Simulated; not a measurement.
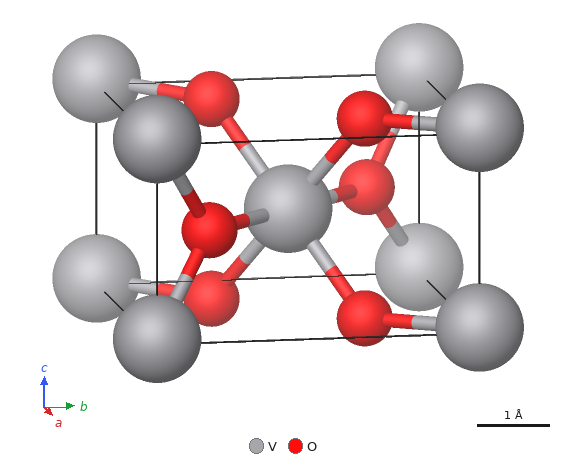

Drawn in the ball-and-stick manner and seen slightly off an axis. One unit cell is framed, with atoms on its boundary repeated. Cell: a = 4.58 Å, b = 4.58 Å, c = 2.84 Å, α = 90.00°, β = 90.00°, γ = 90.00°.

The structure comes from a measured structure from the Crystallography Open Database. The cell was then strained or its atoms displaced on purpose. The program was used for an electronic-structure calculation on it.

Question: Give a description of the structure.

Answer: Chemical formula VO2. Strictly the space group is Cmm2 (No. 35, within 0.01 Å). It is a distorted form of a primitive tetragonal structure, space group P4_2/mnm (No. 136) within 0.25 Å: rutile. In the cell are 2 V, 4 O, which makes 2 formula units. The neighbours of V are six O in a distorted octahedral arrangement at about 1.9 to 2.0 Å. Every O atom has three V at about 1.9 to 2.0 Å as neighbours. Not all metal-metal contacts are counted. The bonds build a three-dimensional framework.

Theory: DFT PBE, spin-orbit coupling, plane waves, PAW. Numerical settings: a plane-wave cutoff of 420 eV, k-points on a 6×6×10 grid, Gaussian smearing of 0.05 eV, spinor wavefunctions.

Question: Which atoms carry magnetic moments in this run, and how do they order?

Answer: The state reached is ferromagnetic. Sizes: V 0.9 to 1.0 μB; net moment 2.0 μB in the run's cell of 6 atoms.

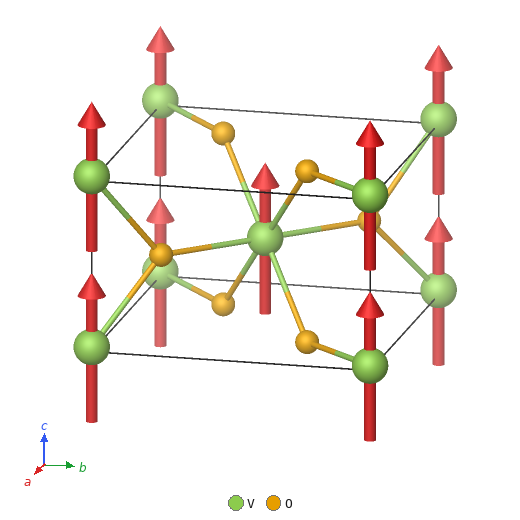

Site moments above 0.25 μB as arrows, small induced ones on non-metal atoms left out (red along the largest or up, blue against, purple across). The run's cell of 6 atoms is drawn.

Question: How large a gap does the method give, if there is one?

Answer: A metal: bands cross the Fermi level.

Question: Is the structure in equilibrium?

Answer: No. The largest force is 0.34 eV/Å, on V. The pressure is 0.4 GPa, so the cell would expand.

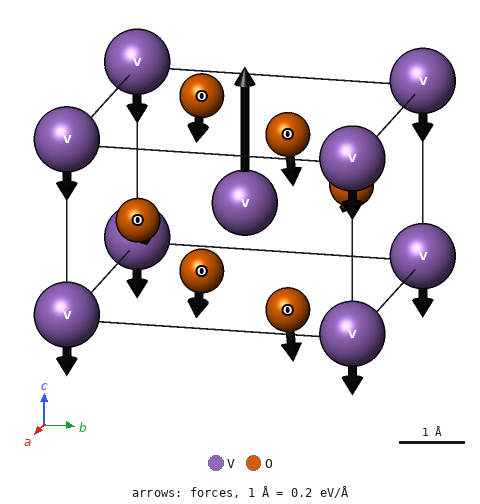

The forces as arrows. The run's cell of 6 atoms is drawn.

Time and hardware: the PBE single point with spin-orbit coupling behind this (6 atoms in its input) took 36 s on 4 threads of Arm Neoverse V2, with a peak memory of 1.1 GiB. The command was `dft run input.yaml --threads 4 --pin off --max-ram 7168MiB --backend cpu --events-out ev --progress --plain --runs-dir out`. The host was shared with other jobs. The program was a development build.
